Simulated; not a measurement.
Run report: Se, field-gradient calculation

System: Se (P3₁21, 3 atoms in the cell).
Method: DFT, PBEsol, PAW with the program's default frozen-core files, scalar-relativistic, no spin polarisation.

The structure derives from an entry of the Crystallography Open Database. It belongs to a series of runs on one base structure; here: equal xx and yy strain of -2 %, PAW files. Figures and captions count atoms from 1; the log counts them from 0 in places.

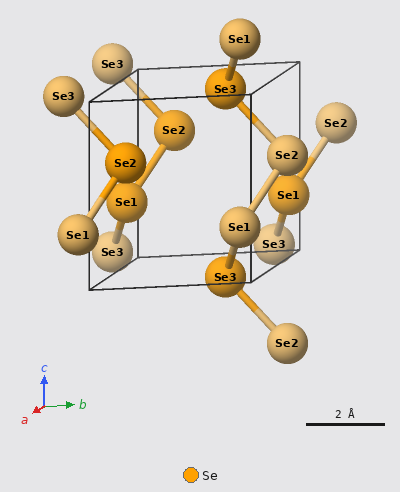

*The input geometry (ball-and-stick view of the cell of the calculation, seen slightly off an axis; neighbours outside the cell are drawn fainter; atoms are numbered from 1 in the order of the input).*

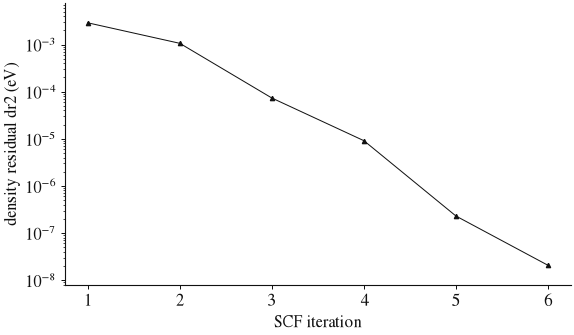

*Convergence of the self-consistent field: density residual dr2 against the SCF iteration.*

The residual falls at every step.

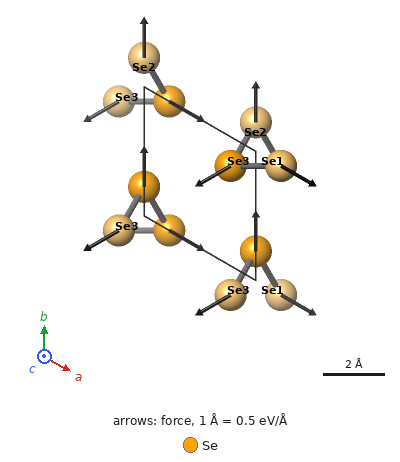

*Forces on the atoms as black arrows (ball-and-stick view of the cell of the calculation, along the c axis; neighbours outside the cell are drawn fainter; atoms are numbered from 1 in the order of the input).*

The largest act on all 3 Se atoms (0.69 eV/Å). The geometry is not a stationary point of this energy.

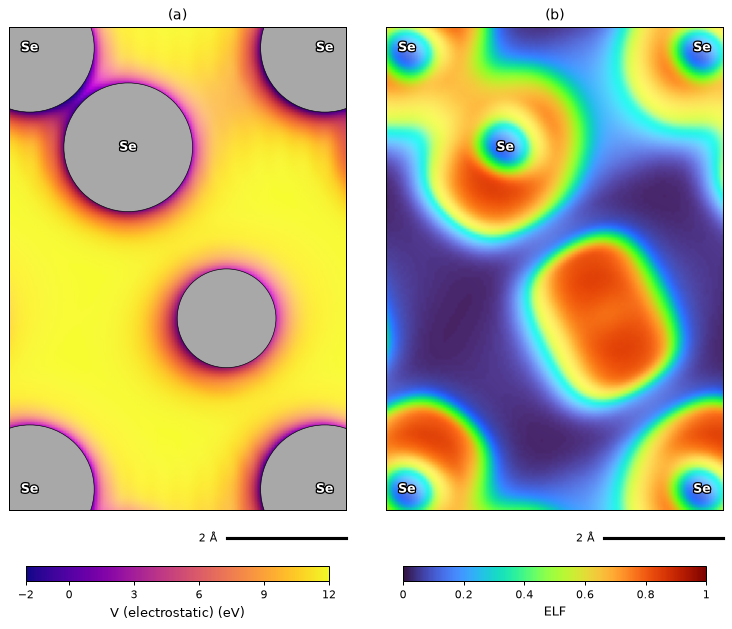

*(a) electrostatic potential energy of an electron; (b) ELF on the (110) plane of the conventional cell. Grey discs, where drawn, cover atomic cores.*

The section cuts through Se sites. Se–Se (2.35 Å): the ELF peaks at about 0.70 between the atoms. Outside the cores the potential energy rises away from the atoms and is highest about 2.3 Å from the nearest atoms; outside the discs it spans about 13 eV, and its zero is arbitrary. The plotted fields are those of the smooth pseudo-waves, so they aren't physical inside the PAW spheres.

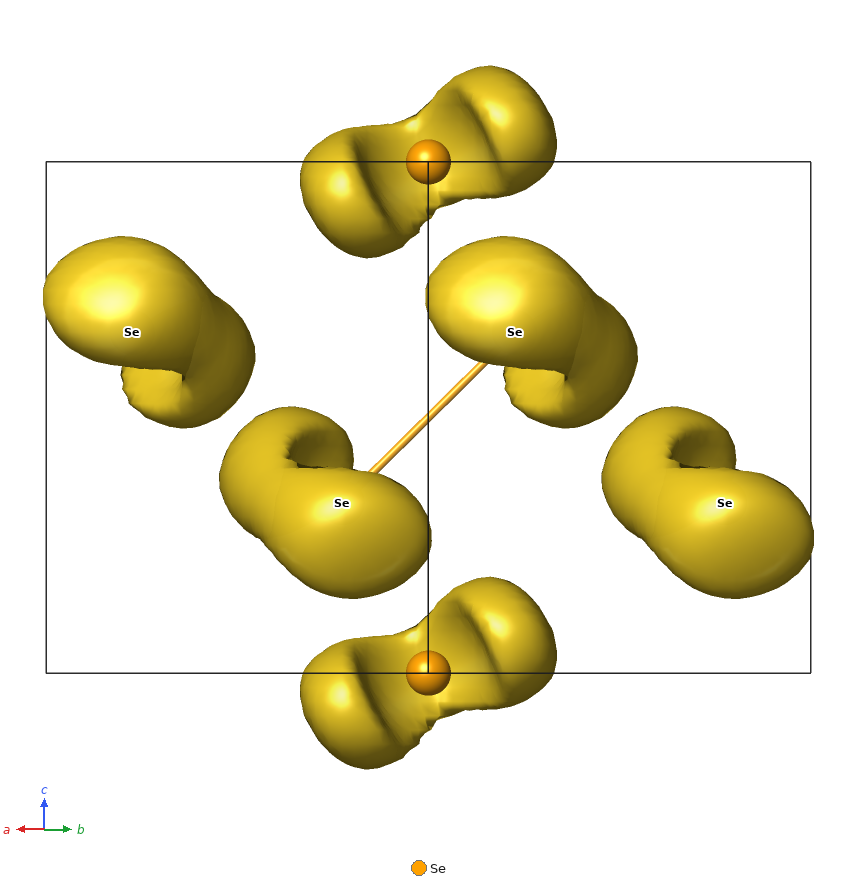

*Isosurface of the electron localisation function at 0.8 (yellow), seen along [110]. Only the valence region is drawn (cores and ρ < 0.01 e/Å³ removed). Sticks mark near contacts. The outline is the cell set on symmetry axes.*

Values along some short contacts: Se–Se (2.35 Å): the ELF peaks at about 0.70 between the atoms.

The input and output of the run follow.

Input file
```yaml
crystal:
  lattice:
    - [4.2788759499, 0.0, 0.0]
    - [-2.139437975, 3.7056152723, 0.0]
    - [0.0, 0.0, 4.9536]
  atoms:
    - { symbol: Se, position: [0.2254, 0.0, 0.3333333333] }
    - { symbol: Se, position: [0.0, 0.2254, 0.6666666667] }
    - { symbol: Se, position: [0.7746, 0.7746, 0.0] }
kpoints:
  mp_grid: { grid: [6, 6, 5] }
scf:
  occupations: { method: fermi_dirac, width: 0.03 }
hamiltonian:
  xc: pbesol
  pseudopotentials: { kind: paw }
output:
  forces: true
  stress: true
  eigenvalues: true
  efg: { contact_densities: true }
  write_density: true
  write_potential: true
  elf: true
  volumetric_format: npy
```

Run as:
```bash
dft run input.yaml --threads 1 --pin off --max-ram 6144MiB --backend cpu --events-out ev --progress --plain --runs-dir out
```

What the program printed
```
Engine: dft, aarch64-unknown-linux-gnu
Pseudopotentials: kind: paw
Pseudopotential: Se, paw, valence charge 16, recommended cutoff 420 eV (normal), Se.paw
Functional definition: PBEsol
  exchange = pbesol_x
  correlation = pbesol_c
Crystal: 3 atoms, lattice volume = 78.544 Å³
Basis set: ecut = 420 eV, 1511 PW (Γ), exchange–correlation on 60×60×72 points (8 copies of the dense FFT grid, shifted against one another)
Bands: 29, of which v1, the nominal top of the filled ones, is band 24 counted from 1 (23 counted from 0)
Symmetry: 6 space group operations
Space group: P3121 (ITA 152), of the structure as read, at distance tolerance 4.3e-5 Å
k-points: 27 of 180 (time reversal used)
Non-local potential: Se, projectors of the file, l = 0: 2, l = 1: 2, l = 2: 3, l = 3: 1
PAW form: soft (Blöchl's): semilocal exchange-correlation on the pseudo side does not see the compensation charge
PAW frozen core: Se, regenerated for the run's functional, and the local potential with it (the file was generated under x = pbe(κ = 0.804, μ = 0.2195149727645171), c = pbe(β = 0.06672455060314922))
PAW one-centre angular grid: Se, 590 points (default); XC on 64 Gauss nodes
Initial density: superposition of atomic densities (neutral atoms: chi_scale 0, normalization atom), corrected by the library's trained network
Initial wavefunctions: pseudopotential atomic-orbital guess
Functional: x = pbesol(κ = 0.804, μ = 0.12345679012345678), c = pbesol(β = 0.046)
SCF iter   1: F=—  HF=-16272.538243 eV  |F-HF|=—  |Δ(HF+E_count)|=         —  Δρ=2.34e-3  dr2=2.89e-3  ethr=1.77e-3  ⟨swp⟩=6.1  Hψ=3368  notcnv=0
preconditioner: auto → Resta (q_TF=auto, 2.513 Å⁻¹)  ε∞=3.8  [insulator: Δε(μ)=1.239 eV  Ē_g=10.534 eV  σ=0.030 eV  W_gap=1.00  n_scr=20 (ndim 8)  ℏωp=17.8 eV  f_vac=0.080  D(μ)=0.00/eV (n_scr^D=0)  ε∞_Penn≈3.8]
SCF iter   2: F=—  HF=-16272.538022 eV  |F-HF|=—  |Δ(HF+E_count)|=   2.21e-4  Δρ=1.39e-3  dr2=1.06e-3  ethr=6.02e-6  ⟨swp⟩=3.0  Hψ=1723  notcnv=0  defer=22
SCF iter   3: F=—  HF=-16272.538496 eV  |F-HF|=—  |Δ(HF+E_count)|=   4.73e-4  Δρ=2.65e-4  dr2=7.32e-5  ethr=2.20e-6  ⟨swp⟩=2.0  Hψ=1108  notcnv=0  defer=22
SCF iter   4: F=—  HF=-16272.538561 eV  |F-HF|=—  |Δ(HF+E_count)|=   6.54e-5  Δρ=9.45e-5  dr2=9.09e-6  ethr=1.52e-7  ⟨swp⟩=2.0  Hψ=1004  notcnv=0  defer=22
SCF iter   5: F=—  HF=-16272.538573 eV  |F-HF|=—  |Δ(HF+E_count)|=   1.16e-5  Δρ=1.58e-5  dr2=2.29e-7  ethr=1.89e-8  ⟨swp⟩=2.0  Hψ=1004  notcnv=0  defer=22
SCF iter   6: F=-16272.538573 eV  HF=-16272.538573 eV  |F-HF|=2.92e-8  |Δ(HF+E_count)|=   2.89e-7  Δρ=5.30e-6  dr2=2.06e-8  ethr=2.08e-10  ⟨swp⟩=10.8  Hψ=6783  notcnv=0
SCF 1 converged in 6 iterations: F = -16272.538573 eV  dr2 = 2.06e-8
  greatest PAW one-centre occupation: 1.000 electrons in one spin orbital (limit 2), on the Se atom at site 2 (counted from 0), in its partial waves of l = 2
SCF converged after 6 iterations
Free energy (F): -16272.538573 eV
Harris-Foulkes:  -16272.538573 eV  (|F-HF|=2.92e-8)
Internal energy: -16272.538573 eV  (E = F + TS)
E sigma→0 (E₀):  -16272.538573 eV
Fermi energy:    7.903141 eV
--- Per-component energies (eV) ---
  E_band       = -1210.402792
  E_kinetic    = 353.058644
  E_local      = -7617.983158  (includes V_loc(G=0)·N_el)
  E_nonlocal   = -1774.129528
  E_hartree    = 3735.779535
  E_xc         = -308.768046
  E_vxc        = -292.544513  (∫ρ·V_xc dr)
  E_paw        = -5605.337463  (= ΣΔE_a)
  E_vpaw       = 649.642724  (= ΣTr[D̂ρ^β])
  E_aug_tail   = -0.001803  (compensation charges beyond the density's cutoff)
  E_ewald      = -5058.182106
  E_core_change = 3.025351  (= ΣΔE_core)
  E_smearing   = -0.000000  (= −TS)
  E_closure    = 0.000000  (closes the sum)
  Σ components = -16272.538573   (vs F -16272.538573, Δ=0.00e0)
--- Forces (eV/Å), atoms counted from 1 ---
  atom   1  Se     0.68509543     0.00000000     0.00000000
  atom   2  Se    -0.34254772     0.59331005    -0.00000000
  atom   3  Se    -0.34254772    -0.59331005     0.00000000
  max |Σ_I F_I| component: 5.55e-17 eV/Å
--- Stress (GPa, compression-positive) ---
        1.481846      -0.000000       0.000000
       -0.000000       1.481846       0.000000
       -0.000000      -0.000000       3.594092
  P = ⅓ Tr σ = 2.1859 GPa (21.859 kbar)
--- PAW observables at the nuclei: V_zz in 10²¹ V/m², potentials from the cell's mean, atoms counted from 1 ---
  atom   1  Se V_zz =   -49.389881   η = 0.3631   by run symmetry: allowed
            electrostatic potential = -4707.995231 V   contact ρ = 262420.530654 e/Å³
  atom   2  Se V_zz =   -49.389881   η = 0.3631   by run symmetry: allowed
            electrostatic potential = -4707.995231 V   contact ρ = 262420.530654 e/Å³
  atom   3  Se V_zz =   -49.389881   η = 0.3631   by run symmetry: allowed
            electrostatic potential = -4707.995231 V   contact ρ = 262420.530654 e/Å³
--- Band table (eV; the first three rows and the last of 27) ---
  k-point 0: bands = ["-41.0314", "-41.0314", "-40.9896", "-40.9815", "-40.9815", "-40.9295", "-40.8161", "-40.8101", "-40.8101", "-40.7629", "-40.7629", "-40.7593", "-40.7383", "-40.7096", "-40.7096", "-8.8046", "-4.5187", "-4.5187", "3.4378", "3.4378", "3.4592", "5.1965", "5.1965", "6.9187", "9.1995", "9.1995", "9.5462", "13.4109", "13.6013"]
  k-point 1: bands = ["-41.0437", "-41.0164", "-40.9908", "-40.9865", "-40.9737", "-40.9346", "-40.8159", "-40.8125", "-40.8078", "-40.7643", "-40.7615", "-40.7595", "-40.7358", "-40.7149", "-40.7061", "-8.6102", "-5.9035", "-3.1590", "2.9055", "3.5698", "3.7546", "5.2529", "5.5218", "6.6231", "8.8711", "8.9046", "9.1855", "13.9882", "14.1673"]
  k-point 2: bands = ["-41.0505", "-41.0032", "-40.9948", "-40.9890", "-40.9619", "-40.9472", "-40.8153", "-40.8143", "-40.8063", "-40.7652", "-40.7605", "-40.7598", "-40.7295", "-40.7219", "-40.7045", "-8.0363", "-7.1135", "-2.1972", "2.3625", "3.8103", "3.9128", "5.5167", "6.0012", "6.0028", "8.4978", "8.5779", "8.6686", "13.4030", "14.2768"]
  k-point 26: bands = ["-41.0504", "-41.0028", "-40.9946", "-40.9889", "-40.9620", "-40.9472", "-40.8155", "-40.8143", "-40.8061", "-40.7657", "-40.7603", "-40.7594", "-40.7310", "-40.7228", "-40.7026", "-7.4999", "-6.7151", "-3.4327", "1.4217", "1.8602", "2.5288", "5.7848", "6.7793", "7.2312", "8.6163", "10.1229", "10.2820", "13.8102", "15.0837"]
```

File v_z.tsv
```
# z_ang	v_es[eV]	v_tot[eV]
# format = dft-planar-average/11
# xc	pbesol
# density_cutoff_ev	1680
# datasets	Se=:simpson_from_first_knot:soft:shift=-935943
# lattice	4.278875950	0.000000000	0.000000000
# lattice	-2.139437975	3.705615272	0.000000000
# lattice	0.000000000	0.000000000	4.953600000
# sites	3
# site	34	0.964458639	0.000000000	1.651200000
# site	34	-0.482229320	0.835245682	3.302400000
# site	34	1.657208655	2.870369590	0.000000000
0.000000	6.183281e0	-3.456279e0
0.137600	6.179972e0	-3.415859e0
0.275200	6.178761e0	-3.300186e0
0.412800	6.192748e0	-3.135211e0
0.550400	6.270262e0	-2.927704e0
0.688000	6.397920e0	-2.729984e0
0.825600	6.454613e0	-2.655389e0
0.963200	6.397920e0	-2.729984e0
1.100800	6.270262e0	-2.927704e0
1.238400	6.192748e0	-3.135211e0
1.376000	6.178761e0	-3.300186e0
1.513600	6.179972e0	-3.415859e0
1.651200	6.183281e0	-3.456279e0
1.788800	6.179972e0	-3.415859e0
1.926400	6.178761e0	-3.300186e0
2.064000	6.192748e0	-3.135211e0
2.201600	6.270262e0	-2.927704e0
2.339200	6.397920e0	-2.729984e0
2.476800	6.454613e0	-2.655389e0
2.614400	6.397920e0	-2.729984e0
2.752000	6.270262e0	-2.927704e0
2.889600	6.192748e0	-3.135211e0
3.027200	6.178761e0	-3.300186e0
3.164800	6.179972e0	-3.415859e0
3.302400	6.183281e0	-3.456279e0
3.440000	6.179972e0	-3.415859e0
3.577600	6.178761e0	-3.300186e0
3.715200	6.192748e0	-3.135211e0
3.852800	6.270262e0	-2.927704e0
3.990400	6.397920e0	-2.729984e0
4.128000	6.454613e0	-2.655389e0
4.265600	6.397920e0	-2.729984e0
4.403200	6.270262e0	-2.927704e0
4.540800	6.192748e0	-3.135211e0
4.678400	6.178761e0	-3.300186e0
4.816000	6.179972e0	-3.415859e0
```

Summary

```csv
quantity,value
outcome,converged
space group (tolerance 0.01 Å),P3₁21 (152)
electrons treated,48
free energy,−16272.5386 eV
Fermi energy,7.903 eV
gap on the k-point mesh,1.24 eV
pressure,2.19 GPa
field gradient V_zz (10²¹ V/m²),"Se −49.39, Se −49.39, Se −49.39"
largest force (length of the vector),0.685 eV/Å
hardware,"1 thread of Arm Neoverse V1, 24 GiB of memory available, shared host"
wall time,8.4 s
peak memory,0.34 GiB
```
